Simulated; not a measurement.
# Nb3Te4: one candidate structure

Aim: relax Nb3Te4 from this start, structure reported for this formula (P6_3/m, No. 176), and see where it ends.

Computed with an electronic-structure code (DFT PBE, scalar-relativistic, plane waves, PAW, unless a step's input says otherwise).

**1. The structure to begin with**

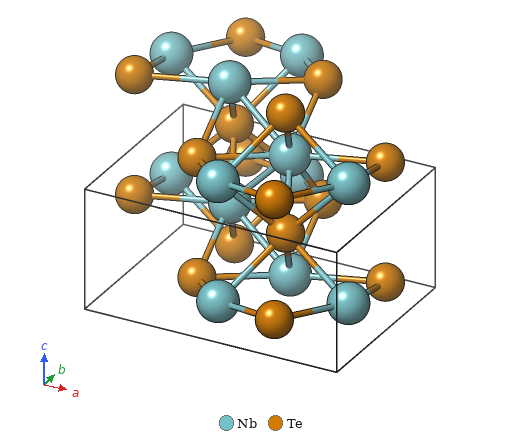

Start, viewed slightly off an axis; niobium teal, tellurium orange. 1×1×2 cells are drawn.

As a file:

```
CELL_PARAMETERS angstrom
10.67100 0.00000 0.00000
-5.33550 9.24136 0.00000
0.00000 0.00000 3.64680
ATOMIC_POSITIONS crystal
Nb 0.48860 0.10390 0.25000
Nb 0.38470 0.48860 0.75000
Nb 0.89610 0.38470 0.25000
Nb 0.51140 0.89610 0.75000
Nb 0.61530 0.51140 0.25000
Nb 0.10390 0.61530 0.75000
Te 0.33890 0.27310 0.25000
Te 0.06580 0.33890 0.75000
Te 0.72690 0.06580 0.25000
Te 0.66110 0.72690 0.75000
Te 0.93420 0.66110 0.25000
Te 0.27310 0.93420 0.75000
Te 0.66667 0.33333 0.75000
Te 0.33333 0.66667 0.25000
```

**2. Probe: one point at the start**

Contents of input.yaml:

```yaml
crystal:
  lattice:
    - [10.6710012628, 0.0, 0.0]
    - [-5.3355006314, 9.2413581774, 0.0]
    - [0.0, 0.0, 3.6468]
  atoms:
    - { symbol: Nb, position: [0.4886, 0.1039, 0.25] }
    - { symbol: Nb, position: [0.3847, 0.4886, 0.75] }
    - { symbol: Nb, position: [0.8961, 0.3847, 0.25] }
    - { symbol: Nb, position: [0.5114, 0.8961, 0.75] }
    - { symbol: Nb, position: [0.6153, 0.5114, 0.25] }
    - { symbol: Nb, position: [0.1039, 0.6153, 0.75] }
    - { symbol: Te, position: [0.3389, 0.2731, 0.25] }
    - { symbol: Te, position: [0.0658, 0.3389, 0.75] }
    - { symbol: Te, position: [0.7269, 0.0658, 0.25] }
    - { symbol: Te, position: [0.6611, 0.7269, 0.75] }
    - { symbol: Te, position: [0.9342, 0.6611, 0.25] }
    - { symbol: Te, position: [0.2731, 0.9342, 0.75] }
    - { symbol: Te, position: [0.6666666667, 0.3333333333, 0.75] }
    - { symbol: Te, position: [0.3333333333, 0.6666666667, 0.25] }
basis:
  ecutwfc: 420
kpoints:
  mp_grid: { grid: [3, 3, 6] }
hamiltonian:
  xc: pbe
scf:
  occupations: { method: gaussian, width: 0.1 }
  lower_state_search: "off"
output:
  forces: true
  stress: true
  eigenvalues: true
```

Command:

```sh
$ dft run input.yaml --threads 4 --pin off --max-ram 10240MiB --backend cpu --events-out ev --progress --plain --runs-dir out
```

The log of the run (excerpt; [...] marks lines left out):

```text
Warning: RAYON_NUM_THREADS=4 ignored (pool sized by the plan → 4); use --threads N
[...]
Pseudopotentials: kind: paw
Pseudopotential: Nb, paw, valence charge 13, recommended cutoff 420 eV (normal), Nb.paw
Pseudopotential: Te, paw, valence charge 16, recommended cutoff 420 eV (normal), Te.paw
Functional definition: PBE
[...]
Crystal: 14 atoms, lattice volume = 359.628 Å³
Basis set: ecut = 420 eV, 7015 PW (Γ), exchange–correlation on 144×144×50 points (8 copies of the dense FFT grid, shifted against one another)
Bands: 124, of which v1, the nominal top of the filled ones, is band 103 counted from 1 (102 counted from 0)
Symmetry: 12 space group operations
Space group: P63/m (ITA 176), of the structure as read, at distance tolerance 7.1e-5 Å
k-points: 12 of 54
[...]
SCF iter   1: F=—  HF=-83159.874905 eV  |F-HF|=—  |Δ(HF+E_count)|=         —  Δρ=5.20e-3  dr2=1.81e-1  ethr=1.77e-3  ⟨swp⟩=6.4  Hψ=6386  notcnv=0
[...]
SCF iter   7: F=-83159.867009 eV  HF=-83159.867009 eV  |F-HF|=2.33e-10  |Δ(HF+E_count)|=   1.82e-7  Δρ=3.33e-6  dr2=3.34e-8  ethr=4.85e-11  ⟨swp⟩=11.0  Hψ=7050  notcnv=0
[...]
SCF converged after 7 iterations
Free energy (F): -83159.867009 eV
[...]
E sigma→0 (E₀):  -83159.849642 eV
Entropy (-TS):   -0.034733 eV (-2.481 meV/atom)
Fermi energy:    12.423456 eV
[...]
--- Forces (eV/Å), atoms counted from 1 ---
  atom   1  Nb     0.03410467     0.02108784     0.00000000
  atom   2  Nb    -0.00121027     0.04007943     0.00000000
  atom   3  Nb    -0.03531494     0.01899159     0.00000000
  atom   4  Nb    -0.03410467    -0.02108784     0.00000000
  atom   5  Nb     0.00121027    -0.04007943     0.00000000
  atom   6  Nb     0.03531494    -0.01899159     0.00000000
  atom   7  Te    -0.13061707    -0.25833996     0.00000000
  atom   8  Te     0.15842043    -0.24228768     0.00000000
[...]
--- Stress (GPa, compression-positive) ---
        2.907777       0.000000       0.000000
       -0.000000       2.907777       0.000000
        0.000000       0.000000       1.823542
  P = ⅓ Tr σ = 2.5464 GPa (25.464 kbar)
--- Band table (eV; the first three rows and the last of 12) ---
[...]
```

Wall time 15 s (4 threads of Intel Xeon Platinum 8259CL at 2.50GHz (Skylake/Cascade Lake), shared host); peak memory 1.4 GiB.

The probe gives pressure 2.5 GPa, largest force 0.29 eV/Å, gap on this mesh none (metal). The gap decides the next run's mesh: 6×6×10 points.

**3. Relaxing cell and atoms**

Edit input.yaml of step 2 so:

```diff
@@ -23,3 +23,3 @@
 kpoints:
-  mp_grid: { grid: [3, 3, 6] }
+  mp_grid: { grid: [6, 6, 10] }
 hamiltonian:
@@ -28,3 +28,2 @@
   occupations: { method: gaussian, width: 0.1 }
-  lower_state_search: "off"
 output:
@@ -33 +32,6 @@
   eigenvalues: true
+relax:
+  adjacent_minimum: "off"
+  f_tol: 0.01
+  max_steps: 80
+  cell: { stress_tol: 0.05 }
```

Command:

```sh
$ dft run input.yaml --threads 4 --pin off --max-ram 10240MiB --backend cpu --events-out ev --progress --plain --runs-dir out
```

The log of the run:

```text
Warning: RAYON_NUM_THREADS=4 ignored (pool sized by the plan → 4); use --threads N
Engine: dft, x86_64-unknown-linux-gnu
[... 4 set-up lines as earlier in the session ...]
  parameter kappa = 0.804
  parameter beta = 0.06672455060314922
  exchange = pbe_x(kappa = kappa, mu = beta*pi^2/3)
  correlation = pbe_c(beta = beta)
Crystal: 14 atoms, lattice volume = 359.628 Å³
Basis set: ecut = 420 eV, 7015 PW (Γ), exchange–correlation on 144×144×50 points (8 copies of the dense FFT grid, shifted against one another)
Bands: 124, of which v1, the nominal top of the filled ones, is band 103 counted from 1 (102 counted from 0)
[... 2 set-up lines as earlier in the session ...]
k-points: 48 of 360
Non-local potential: Nb, projectors of the file, l = 0: 3, l = 1: 2, l = 2: 2, l = 3: 1
Non-local potential: Te, projectors of the file, l = 0: 2, l = 1: 2, l = 2: 2, l = 3: 2
PAW form: soft (Blöchl's): semilocal exchange-correlation on the pseudo side does not see the compensation charge
PAW one-centre angular grid: Nb, 590 points (default); XC on 64 Gauss nodes
PAW one-centre angular grid: Te, 590 points (default); XC on 64 Gauss nodes
Initial density: superposition of atomic densities (neutral atoms: chi_scale 0, normalization atom), corrected by the library's trained network
Initial wavefunctions: pseudopotential atomic-orbital guess
Functional: x = pbe(κ = 0.804, μ = 0.2195149727645171), c = pbe(β = 0.06672455060314922)
SCF iter   1: F=—  HF=-83159.850219 eV  |F-HF|=—  |Δ(HF+E_count)|=         —  Δρ=5.21e-3  dr2=1.84e-1  ethr=1.77e-3  ⟨swp⟩=6.4  Hψ=25368  notcnv=0
preconditioner: auto → LDOS  [metal: Δε(μ)=0.009 eV  Ē_g=6.730 eV  σ=0.100 eV  W_gap=0.05  n_scr=92 (ndim 8)  ℏωp=17.3 eV  f_vac=0.092  D(μ)=7.01/eV (n_scr^D=44)  β→1.0]
SCF iter   2: F=—  HF=-83159.860958 eV  |F-HF|=—  |Δ(HF+E_count)|=   1.07e-2  Δρ=2.83e-3  dr2=1.17e-1  ethr=8.92e-5  ⟨swp⟩=2.0  Hψ=8687  notcnv=0  defer=625
SCF iter   3: F=—  HF=-83159.842518 eV  |F-HF|=—  |Δ(HF+E_count)|=   1.84e-2  Δρ=7.79e-4  dr2=7.22e-3  ethr=5.68e-5  ⟨swp⟩=2.0  Hψ=7006  notcnv=0  defer=625
SCF iter   4: F=—  HF=-83159.841612 eV  |F-HF|=—  |Δ(HF+E_count)|=   9.06e-4  Δρ=1.74e-4  dr2=1.20e-4  ethr=3.51e-6  ⟨swp⟩=2.0  Hψ=7172  notcnv=0  defer=625
SCF iter   5: F=—  HF=-83159.841621 eV  |F-HF|=—  |Δ(HF+E_count)|=   9.02e-6  Δρ=4.11e-5  dr2=3.88e-6  ethr=5.85e-8  ⟨swp⟩=2.0  Hψ=8066  notcnv=0  defer=625
SCF iter   6: F=—  HF=-83159.841617 eV  |F-HF|=—  |Δ(HF+E_count)|=   3.43e-6  Δρ=1.32e-5  dr2=5.19e-7  ethr=1.88e-9  ⟨swp⟩=2.1  Hψ=10158  notcnv=0  defer=137
SCF iter   7: F=-83159.841617 eV  HF=-83159.841617 eV  |F-HF|=2.84e-9  |Δ(HF+E_count)|=   2.68e-7  Δρ=3.70e-6  dr2=3.92e-8  ethr=4.85e-11  ⟨swp⟩=11.1  Hψ=28743  notcnv=0
SCF 1 converged in 7 iterations: F = -83159.841617 eV  dr2 = 3.92e-8
relax step   1: F+E_penalty+E_count = -83159.84161745 eV  Δ(F+E_penalty+E_count) = +0.000e0 eV  max|allowed force component| = 2.949e-1 eV/Å  Δτ_max = 0.0000 Å  P = +2.561 GPa  Ω = 359.628 Å³  (7 SCF iters, dr2 threshold 1.00e-7 eV, accepted)
[... 14 lines left out ...]
relax step   2: F+E_penalty+E_count = -83159.65125850 eV  Δ(F+E_penalty+E_count) = +1.904e-1 eV  max|allowed force component| = 4.800e-1 eV/Å  Δτ_max = 0.0126 Å  P = -4.222 GPa  Ω = 389.978 Å³  energy of the carried Pulay correction = -5.013e-3 eV  (7 SCF iters, dr2 threshold 1.40e-6 eV, rejected (line search))
[... 15 lines left out ...]
relax step   3: F+E_penalty+E_count = -83159.93080293 eV  Δ(F+E_penalty+E_count) = -8.919e-2 eV  max|allowed force component| = 6.369e-2 eV/Å  Δτ_max = 0.0216 Å  P = -0.263 GPa  Ω = 370.639 Å³  energy of the carried Pulay correction = -1.867e-3 eV  (10 SCF iters, accepted)
[... 9 lines left out ...]
relax step   4: F+E_penalty+E_count = -83159.93215004 eV  Δ(F+E_penalty+E_count) = -1.347e-3 eV  max|allowed force component| = 1.997e-2 eV/Å  Δτ_max = 0.0065 Å  P = -0.034 GPa  Ω = 370.290 Å³  energy of the carried Pulay correction = -1.808e-3 eV  (5 SCF iters, dr2 threshold 2.54e-7 eV, accepted)
[... 9 lines left out ...]
relax step   5: F+E_penalty+E_count = -83159.93226644 eV  Δ(F+E_penalty+E_count) = -1.164e-4 eV  max|allowed force component| = 9.146e-3 eV/Å  Δτ_max = 0.0026 Å  P = +0.005 GPa  Ω = 370.169 Å³  energy of the carried Pulay correction = -1.788e-3 eV  (5 SCF iters, dr2 threshold 2.49e-8 eV, accepted)
[... 12 lines left out ...]
relax step   6: F+E_penalty+E_count = -83159.93402874 eV  Δ(F+E_penalty+E_count) = -1.762e-3 eV  max|allowed force component| = 9.106e-3 eV/Å  Δτ_max = 0.0000 Å  P = +0.003 GPa  Ω = 370.169 Å³  stress off target by 6.88e-3 GPa  SCF on the basis re-selected at this cell (its energy is not comparable with the rows above)  (7 SCF iters)
basis re-selected at this cell: Δ(F+E_penalty+E_count) = -1.762e-3 eV, ΔP = -0.002 GPa vs the last step (what re-selecting the basis moved, of the pressure what is left beyond the Pulay correction that the steps carried, after the strain that the cell walked since its last selection, with what the two solves' SCF thresholds leave and, on support functions, any second-order correction that the steps lacked; it is no measure of the basis error at this ecutwfc). The dense FFT grid was sized anew with the basis: this SCF ran on 75×75×25 points, the steps before it on 72×72×25, so part of this shift can come from that change (see relax.cell in the input reference). This SCF's stress stands 6.88e-3 GPa from its target on what of the cell is left free (relax.cell.stress_tol is 5.00e-2 GPa) and its largest allowed force component is 9.11e-3 eV/Å (relax.f_tol is 1.00e-2 eV/Å): within both
SCF converged after 7 iterations
Free energy (F): -83159.934029 eV
Harris-Foulkes:  -83159.934029 eV  (|F-HF|=2.91e-11)
Internal energy: -83159.895566 eV  (E = F + TS)
E sigma→0 (E₀):  -83159.914797 eV
Entropy (-TS):   -0.038463 eV (-2.747 meV/atom)
Fermi energy:    11.939001 eV
--- Per-component energies (eV) ---
  E_band       = -2640.929616
  E_kinetic    = 3811.687432
  E_local      = -19674.671026  (includes V_loc(G=0)·N_el)
  E_nonlocal   = -1756.162424
  E_hartree    = 10391.697583
  E_xc         = -2048.169066
  E_vxc        = -2112.569937  (∫ρ·V_xc dr)
  E_paw        = -55745.197862  (= ΣΔE_a)
  E_vpaw       = -3692.607713  (= ΣTr[D̂ρ^β])
  E_aug_tail   = -0.001394  (compensation charges beyond the density's cutoff)
  E_ewald      = -18139.078809
  E_smearing   = -0.038463  (= −TS)
  E_closure    = 0.000000  (closes the sum)
  Σ components = -83159.934029   (vs F -83159.934029, Δ=0.00e0)
--- Forces (eV/Å), atoms counted from 1 ---
  atom   1  Nb    -0.00754097     0.00515131     0.00000000
  atom   2  Nb    -0.00823166    -0.00395502     0.00000000
  atom   3  Nb    -0.00069068    -0.00910633     0.00000000
  atom   4  Nb     0.00754097    -0.00515131     0.00000000
  atom   5  Nb     0.00823166     0.00395502     0.00000000
  atom   6  Nb     0.00069068     0.00910633     0.00000000
  atom   7  Te     0.00185962    -0.00441811     0.00000000
  atom   8  Te     0.00475600    -0.00059858     0.00000000
  atom   9  Te     0.00289638     0.00381953     0.00000000
  atom  10  Te    -0.00185962     0.00441811     0.00000000
  atom  11  Te    -0.00475600     0.00059858     0.00000000
  atom  12  Te    -0.00289638    -0.00381953     0.00000000
  atom  13  Te     0.00000000    -0.00000000     0.00000000
  atom  14  Te    -0.00000000     0.00000000     0.00000000
  max |Σ_I F_I| component: 2.17e-18 eV/Å
--- Stress (GPa, compression-positive) ---
        0.006885       0.000000       0.000000
       -0.000000       0.006885       0.000000
        0.000000       0.000000      -0.003840
  P = ⅓ Tr σ = 0.0033 GPa (0.033 kbar)
--- Band table (eV; the first three rows and the last of 48) ---
  k-point 0: bands = ["-43.1923", "-43.1908", "-43.1908", "-43.1240", "-43.1226", "-43.1226", "-25.3686", "-25.3686", "-25.3685", "-25.3685", "-25.3678", "-25.3678", "-25.3366", "-25.3366", "-25.3366", "-25.3366", "-24.9219", "-24.9209", "-24.9209", "-24.9204", "-24.9204", "-24.9194", "-24.9193", "-24.9193", "-24.9192", "-24.9177", "-24.9177", "-24.9166", "-24.9099", "-24.9054", "-24.9054", "-24.9034", "-24.9034", "-24.9025", "-24.8976", "-24.8964", "-24.8964", "-24.8962", "-24.8962", "-24.8950", "-24.8942", "-24.8930", "-24.8930", "-24.8911", "-24.8911", "-24.8905", "-19.4572", "-19.4431", "-19.4431", "-19.3717", "-19.3476", "-19.3476", "-19.3098", "-19.3028", "-19.3028", "-19.2202", "-19.2202", "-19.2197", "-19.1101", "-19.1051", "-19.1051", "-19.0305", "-19.0305", "-19.0261", "-1.1110", "-0.4836", "0.1602", "0.1602", "0.3217", "0.3217", "0.4277", "0.8262", "6.6955", "6.6955", "6.7493", "6.7493", "7.2438", "7.5777", "7.5777", "7.6802", "7.6802", "7.7986", "8.9811", "9.2190", "9.3353", "9.5744", "9.8827", "9.8827", "10.1091", "10.3192", "10.3192", "10.3623", "10.3623", "10.4859", "10.4859", "10.9727", "11.0214", "11.1842", "11.1842", "11.2551", "11.2551", "11.7841", "11.9142", "12.0332", "12.0332", "12.8607", "12.8607", "12.9048", "13.1044", "13.3078", "13.3078", "13.6538", "13.6538", "13.9390", "13.9390", "14.2734", "14.3601", "14.5593", "14.5593", "14.5943", "14.5943", "14.5964", "15.1811", "15.1811"]
[... 3 lines left out ...]
--- Relaxed structure (5 steps of the walk, 4 accepted, 1 SCFs on fresh bases) ---
  F+E_penalty+E_count = -83159.93402874 eV   max|allowed force component| = 9.106e-3 eV/Å   (the final SCF, on the basis selected at the relaxed cell)
  cell:  # Å, volume = 370.1690 Å³
    - [10.82963350634251, 5.991160434428548e-18, 0.0]
    - [-5.414816753171255, 9.378737730167758, 0.0]
    - [0.0, 0.0, 3.6445328262399763]
  atoms:
    - { symbol: Nb, position: [0.48900463244410103, 0.10209742093521981, 0.24999999999999997] }
    - { symbol: Nb, position: [0.3869072115088812, 0.489004632444101, 0.75] }
    - { symbol: Nb, position: [0.8979025790647801, 0.38690721150888113, 0.24999999999999997] }
    - { symbol: Nb, position: [0.5109953675558987, 0.8979025790647799, 0.75] }
    - { symbol: Nb, position: [0.6130927884911186, 0.5109953675558988, 0.24999999999999997] }
    - { symbol: Nb, position: [0.10209742093521978, 0.6130927884911186, 0.75] }
    - { symbol: Te, position: [0.3393190977174187, 0.2728372576983749, 0.24999999999999997] }
    - { symbol: Te, position: [0.06648184001904385, 0.33931909771741875, 0.75] }
    - { symbol: Te, position: [0.7271627423016248, 0.0664818400190438, 0.24999999999999997] }
    - { symbol: Te, position: [0.660680902282581, 0.7271627423016248, 0.75] }
    - { symbol: Te, position: [0.9335181599809559, 0.6606809022825811, 0.24999999999999997] }
    - { symbol: Te, position: [0.27283725769837497, 0.9335181599809561, 0.75] }
    - { symbol: Te, position: [0.6666666666666666, 0.33333333333333326, 0.75] }
    - { symbol: Te, position: [0.33333333333333326, 0.6666666666666666, 0.24999999999999997] }
```

Run time: 6.7 min. Hardware: 4 threads of Intel Xeon Platinum 8259CL at 2.50GHz (Skylake/Cascade Lake), shared host; peak memory 2.3 GiB.

The steps of the relaxation:

```
step  E - E(step 1) (eV/cell)  largest force component (eV/Å)  pressure (GPa)  volume (Å³)
   1                   0.0000                          0.2949            2.56       359.63
   2                   0.1904                          0.4800           -4.22       389.98
   3                  -0.0892                          0.0637           -0.26       370.64
   4                  -0.0905                          0.0200           -0.03       370.29
   5                  -0.0906                          0.0091            0.00       370.17
   6                  -0.0924                          0.0091            0.00       370.17
```

Step 1 is the start. Step 6 repeats the geometry before it on a plane-wave basis chosen anew for that cell, so its energy need not be comparable with the rows above. Step 2 was tried and not accepted.

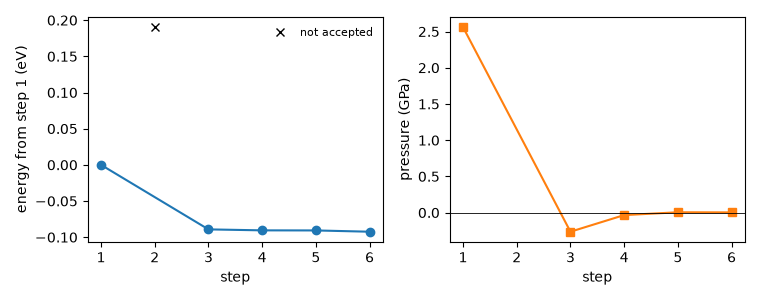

Energy and pressure along the relaxation.

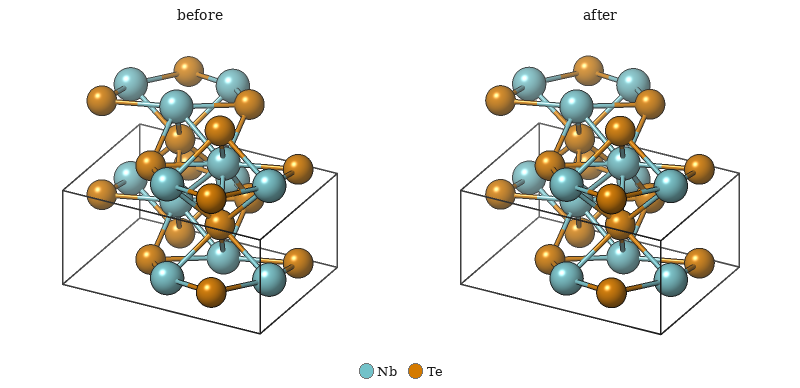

The structure before (left) and after (right) the relaxation, drawn at the same scale.

|  | before | after | change |
| --- | --- | --- | --- |
| a (Å) | 10.671 | 10.830 | +1.5 % |
| b (Å) | 10.671 | 10.830 | +1.5 % |
| c (Å) | 3.647 | 3.645 | -0.1 % |
| volume (Å³/atom) | 25.69 | 26.44 | +2.9 % |
| shortest distance (Å) | 2.769 | 2.792 | +0.8 % |
| space group (0.01 Å) | P6_3/m | P6_3/m | same |

Forces and stress were held to the start's 12 operations: a distortion of lower symmetry was not tested.

**4. Results**

Formation energies count from the elements, computed with the same settings in runs not shown here.

```
                          quantity                                                                         value
                              cell  a = 10.830 Å, b = 10.830 Å, c = 3.645 Å, α = 90.00°, β = 90.00°, γ = 120.00°
                       space group                                                              P6_3/m (No. 176)
                            volume                                                                 26.44 Å³/atom
                   gap on the mesh                                                                  none (metal)
formation energy from the elements                                                                -0.467 eV/atom
```

In words: The space group stayed P6_3/m, and from the first guess the volume went from 25.69 to 26.44 Å³/atom. With -0.47 eV/atom it lies under the elements, which doesn't yet make it stable against other compounds of them. Spin-orbit coupling is left out for Te.
